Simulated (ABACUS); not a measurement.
# A series of single points on WC

System: WC (2 atoms in the cell).
Method: Kohn-Sham DFT of a periodic cell, PBEsol, PseudoDojo NC SR 0.4.1 PBEsol standard, no spin polarisation (ABACUS 3.10.1).

The 7 runs differ only in the geometry, by an even scaling of the cell at fixed fractional positions. The structure derives from an entry of the Crystallography Open Database.

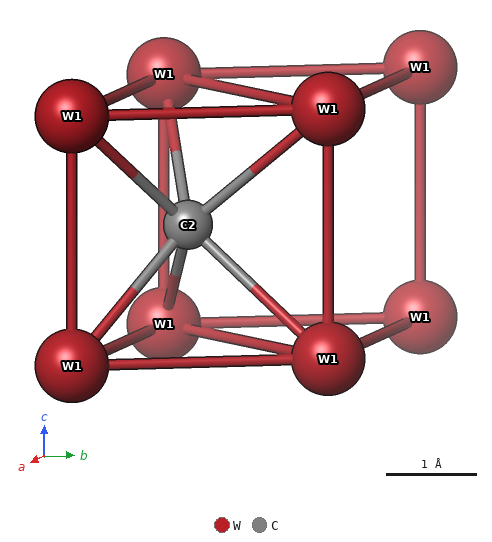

Figure 1. The structure of run 4 (ball-and-stick view of the cell of the calculation, seen slightly off an axis; atoms are numbered from 1 in the order of the input). An atom can appear more than once, as a periodic image.

## Input of run 4
```
INPUT_PARAMETERS
suffix              WC
calculation         scf
basis_type          pw
pseudo_dir          ./
symmetry            1
dft_functional      pbesol
ecutwfc             82
pseudo_rcut         7
nspin               1
nbands              13
ks_solver           dav
smearing_method     fd
smearing_sigma      0.00367493
scf_thr             1e-08
scf_nmax            100
mixing_type         broyden
mixing_beta         0.7
cal_force           1
cal_stress          1
kpar                4
```

## File STRU of run 4
```
ATOMIC_SPECIES
W 183.8400 W.upf
C 12.0110 C.upf

LATTICE_CONSTANT
1.8897261246

LATTICE_VECTORS
2.9065000000 0.0000000000 0.0000000000
-1.4532500000 2.5171028361 0.0000000000
0.0000000000 0.0000000000 2.8366000000

ATOMIC_POSITIONS
Direct

W
0.0
1
0.0000000000 0.0000000000 0.0000000000 1 1 1

C
0.0
1
0.6666666667 0.3333333333 0.5000000000 1 1 1
```

## File KPT of run 4
```
K_POINTS
0
Gamma
10 10 9 0 0 0
```

Command:
```bash
OMP_NUM_THREADS=1 mpirun -np 4 abacus > log
```

Run 3 differs from it as follows:
```diff
-2.9065000000 0.0000000000 0.0000000000
--1.4532500000 2.5171028361 0.0000000000
-0.0000000000 0.0000000000 2.8366000000
+2.8869927008 0.0000000000 0.0000000000
+-1.4434963504 2.5002090195 0.0000000000
+0.0000000000 0.0000000000 2.8175618425
```

## Results, with one run withheld

| run | volume per atom (Å³) | free energy per atom, from the lowest run given (meV) | pressure (GPa) |
| --- | --- | --- | --- |
| 1 | 9.754 | 40.00 | 24.95 |
| 2 | 9.961 | 14.34 | 14.59 |
| 3 | 10.169 | ? | ? |
| 4 | 10.376 | 0.00 | −3.14 |
| 5 | 10.584 | 8.89 | −10.67 |
| 6 | 10.791 | 27.05 | −17.46 |
| 7 | 10.999 | 53.56 | −23.56 |

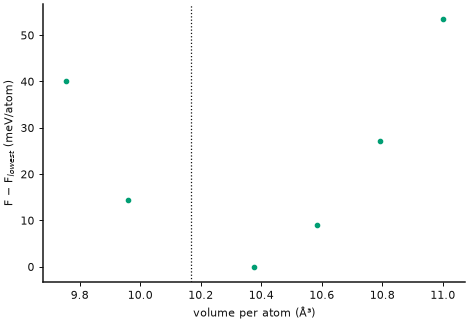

Figure 2. Free energy per atom of the runs given; the dotted line marks run 3.

What should run 3 give?

A cubic polynomial in V^(−2/3) (the Birch–Murnaghan form), fitted to the 6 runs given, misses them by at most 0.02 meV per atom. With x = V^(−2/3) − 0.20995 Å⁻², it reads F = 0.39355 − 1738.9 x + 6.6393e+05 x² + 5.8767e+05 x³ (meV per atom). At run 3 it gives 1.40 meV per atom, and the run itself gives 1.43. The slope of the fit gives a pressure −dF/dV of 5.36 GPa there, and the run prints 5.25 GPa. The two needn't agree exactly: the fit is approximate, and the printed stress carries an error of its own. The fit has its minimum at 10.299 Å³ per atom, where V d²F/dV² gives 411 GPa. Cell shape and fractional positions are held, so this is the stiffness under even scaling; the relaxed bulk modulus wasn't computed.

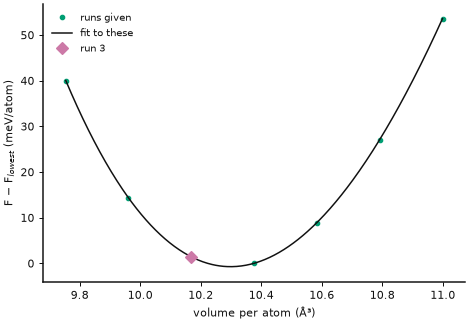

Figure 3. The fit and the withheld run.

## Some lines of the output (run 3)
```
[...]
                             Volume (A^3) = 20.3374
 E_Fermi        1.5780854372         21.4709538761
 E_Fermi        1.5175897558         20.6478679060
 E_Fermi        1.5370708908         20.9129223451
 E_Fermi        1.5330704320         20.8584933103
 E_Fermi        1.5332722849         20.8612396595
 E_Fermi        1.5334979855         20.8643104741
 E_Fermi        1.5334780527         20.8640392745
 E_KS(sigma->0) -163.7082103388      -2227.3644699908
 E_Fermi        1.5334800769         20.8640668150
 final etot is -2227.3653809 eV
 EFERMI = 20.864066815 eV
 TOTAL-PRESSURE: 52.537810 KBAR
 !FINAL_ETOT_IS -2227.3653809003048991 eV
```

Notes: Spin–orbit coupling is left out, which matters for W.

Wall time of the runs with 2 atoms in the input: PBEsol single point, 3.6 s; PBEsol equation of state (6 runs), 3.2 to 7.8 s each. They ran on 4 MPI ranks of Intel Xeon 6975P-C (Granite Rapids). This isn't a like-for-like benchmark. The hosts were shared with other jobs, which can slow a run.
